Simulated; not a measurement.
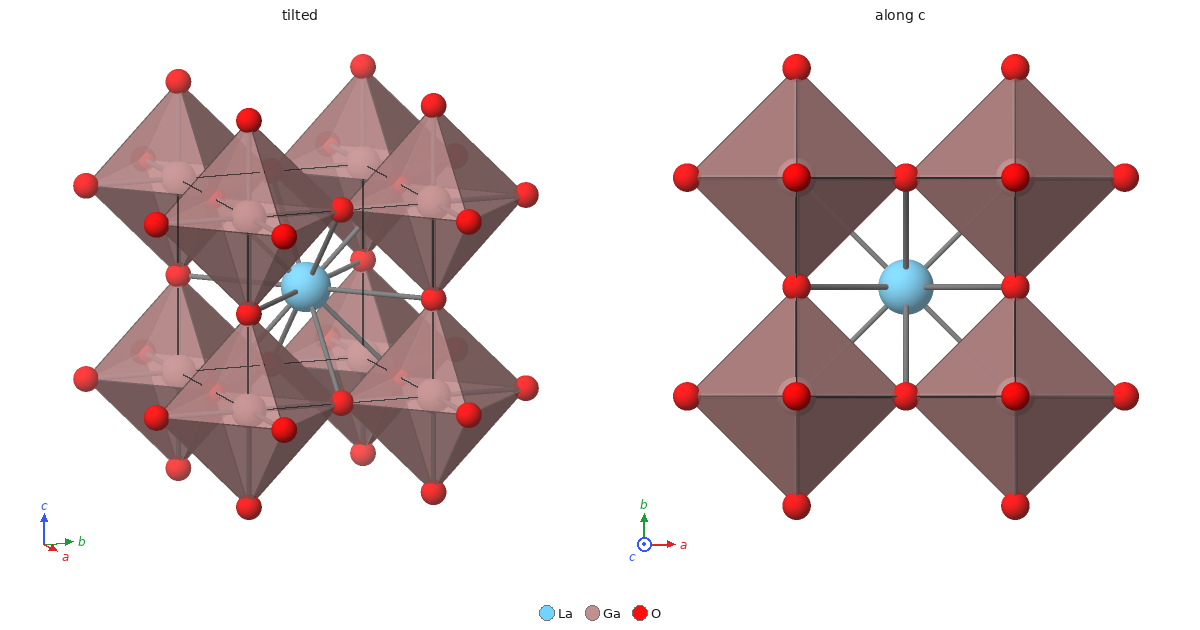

Crystal structure, polyhedral style, seen slightly off an axis and along the c axis. The frame is the conventional unit cell; atoms at its boundary are shown with their periodic copies. Some neighbours outside the box are added.

LaGaO3, cubic perovskite, space group Pm-3m (No. 221), a = 3.878 Å, b = 3.878 Å, c = 3.878 Å, α = 90.00°, β = 90.00°, γ = 90.00°. Starting structure: a structure listed in the Materials Project. Earlier steps of the study, as a rule a relaxation of our own, may have changed the cell and positions, so they can lie some per cent off the listed ones. It was run through an electronic-structure code as a DFT input.

This one geometry was computed with an electronic-structure code (DFT, plane waves, PAW) at six levels of theory: r2SCAN, dielectric-dependent PBE0 (fraction 1/eps_inf of PBE), PBE with spin-orbit coupling, Hartree-Fock, LDA and PBE. It was relaxed beforehand with r2SCAN.

Which level gives the highest pressure at this volume, and what does that say about its equilibrium volume?

Answer. Highest: PBE with spin-orbit coupling (5.2 GPa) and PBE (5.2 GPa), which points to the largest equilibrium volume. Lowest, with the smallest volume: LDA (-7.5 GPa). Levels within 0.5 GPa of each other can't be told apart.

How does the band gap change with the level of theory?

Answer. LDA: a gap of 3.34 eV, indirect; PBE with spin-orbit coupling: a gap of 3.41 eV, indirect; PBE: a gap of 3.42 eV, indirect; r2SCAN: a gap of 3.89 eV, indirect; dielectric-dependent PBE0 (fraction 1/eps_inf of PBE): a gap of 4.96 eV, indirect; Hartree-Fock: a gap of 12.87 eV, indirect.

Collect the results in a table.

Answer.
| level | cutoff (eV) | k-mesh of the run's cell | gap (eV) | pressure (GPa) |
| --- | --- | --- | --- | --- |
| r2SCAN | 500 | 6×6×6 | 3.89 | 0.0 |
| dielectric-dependent PBE0 (fraction 1/eps_inf of PBE) | 420 | 4×4×4 | 4.96 | 0.4 |
| PBE with spin-orbit coupling | 420 | 6×6×6 | 3.41 | 5.2 |
| Hartree-Fock | 420 | 4×4×4 | 12.87 | 2.3 |
| LDA | 420 | 6×6×6 | 3.34 | -7.5 |
| PBE | 420 | 6×6×6 | 3.42 | 5.2 |

Gaps are taken on the k-mesh, the band path or extra points of each run.

Cost: 6 timed runs behind this (inputs of 5 atoms) took 1.1 to 36 s of wall time each (median 4 s), on 4 threads of Arm Neoverse V1. For example: LDA single point, 1.1 s; PBE band structure, 1.3 s; r2SCAN single point, 2.1 s. Launch command: `dft run input.yaml --threads 4 --pin off --max-ram 5529MiB --backend cpu --events-out ev --progress --plain --runs-dir out`. The times give a sense of scale, and aren't a controlled comparison. The hosts were shared, so the times are rough. The program was a development build.
